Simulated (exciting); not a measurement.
## A series of single points on MnV

System: MnV (Pm-3m, 2 atoms in the cell).
Method: Kohn-Sham DFT of a periodic cell, PBEsol, all-electron LAPW+lo, shipped species files, spin-polarised (exciting sodium).

The 7 runs differ only in the geometry, by an even scaling of the cell at fixed fractional positions. The structure derives from an entry of the Crystallography Open Database.

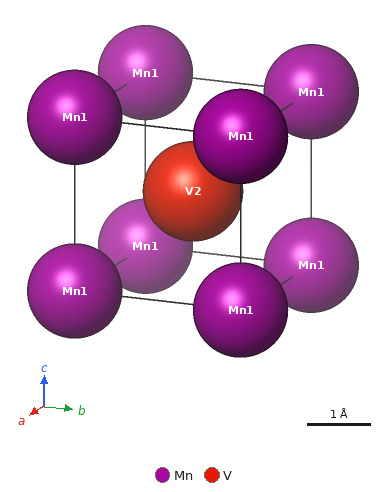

Figure 1. The structure of run 4 (spheres-only view of the cell of the calculation, seen slightly off an axis; atoms are numbered from 1 in the order of the input).

## Input of run 4
```
<input>
  <title>MnV</title>
  <structure speciespath="./" tshift="false">
    <crystal scale="1">
      <basevect>5.480205761415 0.000000000000 0.000000000000</basevect>
      <basevect>0.000000000000 5.480205761415 0.000000000000</basevect>
      <basevect>0.000000000000 0.000000000000 5.480205761415</basevect>
    </crystal>
    <species speciesfile="Mn.xml" rmt="2">
      <atom coord="0.000000000000 0.000000000000 0.000000000000" bfcmt="0 0 -8"/>
    </species>
    <species speciesfile="V.xml" rmt="2">
      <atom coord="0.500000000000 0.500000000000 0.500000000000" bfcmt="0 0 -8"/>
    </species>
  </structure>
  <groundstate do="fromscratch" ngridk="9 9 9" rgkmax="9" gmaxvr="14" lmaxapw="10" lmaxmat="10" lmaxvr="8" xctype="GGA_PBE_SOL" stype="Fermi Dirac" swidth="0.00183747" nempty="28" ValenceRelativity="iora*" epsengy="1e-05" epspot="1e-05" maxscl="90" tforce="true" outputlevel="normal">
    <spin reducebf="0.5"/>
  </groundstate>
</input>
```

Command:
```bash
OMP_NUM_THREADS=1 exciting_smp
```

Run 6 has the same physical settings and fractional positions; its lattice vectors (Å) are:
```
   2.938162    0.000000    0.000000
   0.000000    2.938162    0.000000
   0.000000    0.000000    2.938162
```

## Results, with one run withheld

```tsv
run	volume per atom (Å³)	free energy per atom, from the lowest run given (meV)
1	11.463	0.00
2	11.707	5.10
3	11.951	18.04
4	12.194	37.88
5	12.438	63.45
6	12.682	?
7	12.926	130.58
```

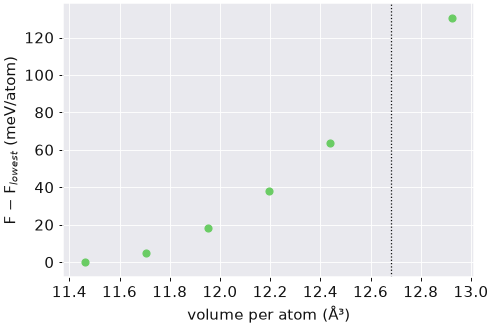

Figure 2. Free energy per atom of the runs given; the dotted line marks run 6.

What should run 6 give?

A cubic polynomial in V^(−2/3) (the Birch–Murnaghan form), fitted to the 6 runs given, misses them by at most 0.14 meV per atom. With x = V^(−2/3) − 0.18976 Å⁻², it reads F = 29.163 − 8012.7 x + 5.4068e+05 x² + 1.1432e+06 x³ (meV per atom). At run 6 it gives 94.70 meV per atom, and the run itself gives 94.61. The fit has no minimum inside this range.

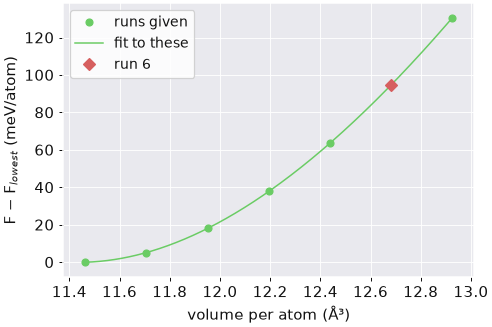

Figure 3. The fit and the withheld run.

## Some lines of the output (run 6)
```
[...]
 Absolute change in total energy   (target) :  0.637970E-04  ( 0.100000E-04)
 Total energy                               :     -2105.89639530
 Fermi energy                               :         0.40409268
 DOS at Fermi energy (states/Ha/cell)       :        25.15938974
 Absolute change in total energy   (target) :  0.108137E-04  ( 0.100000E-04)
 Total energy                               :     -2105.89639524
 Fermi energy                               :         0.40409269
 DOS at Fermi energy (states/Ha/cell)       :        25.15938060
 Absolute change in total energy   (target) :  0.535401E-07  ( 0.100000E-04)
 Total energy                               :     -2105.89639642
 DOS at Fermi energy (states/Ha/cell)       :        25.15938104
 Absolute change in total energy   (target) :  0.118126E-05  ( 0.100000E-04)
 Total energy                               :     -2105.89639641
 DOS at Fermi energy (states/Ha/cell)       :        25.15938535
```

Notes: Points of doubt noted for this run: forces with spin.

Wall-clock times with 2 atoms in the input: PBEsol equation of state (6 runs), 1.8 to 2.2 min each; PBEsol single point, 1.9 min. They ran on one thread of Arm Neoverse V2. Each time covers all that its run computed. The hosts were shared, so the times are rough.
